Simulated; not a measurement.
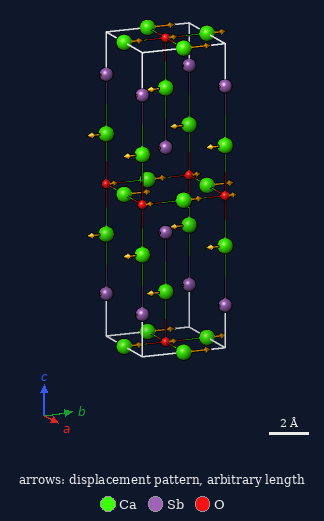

Phonons of crystalline Ca4Sb2O, space group I4/mmm (No. 139), at the zone centre. The optical levels lie at 74, 80 (×2), 123, 132 (×2), 146 (×2), 149 (×2), 160, 160, 168, 246 (×2), 296, 343 (×2) cm⁻¹. One mode is drawn. Displacements are drawn as orange arrows; their common scale and sign are arbitrary. The picture is a ball-and-stick view of the conventional cell (2 times the calculation's cell), seen slightly off an axis. Lengths and directions refer to the drawn axes. Only the shorter bonds are drawn.

The calculation used an electronic-structure code, DFT PBEsol, scalar-relativistic, plane waves, PAW. Settings: plane-wave cutoff 420 eV; k-point mesh 8 × 8 × 8; occupations gaussian; smearing width 0.05 eV; no spin polarisation.

Frequencies are those without the non-analytic (LO–TO) term.

> To which level does it belong?

The level at 146 cm⁻¹. This is the E_u mode (doubly degenerate; one member of the set is drawn), optical level 5 of 12, counted from below, infrared-active by symmetry. All motion is along b; the kinetic energy is shared as Ca 95 %, O 3 %, Sb 2 %.

The PBEsol phonon run behind this took 11 min on 2 threads of Arm Neoverse N1, with a peak memory of 1.2 GiB. Command: `dft run input.yaml --threads 2 --pin off --max-ram 5120MiB --backend cpu --events-out ev --progress --plain --runs-dir out`. The host was shared, so the time is rough. The program was a development build.
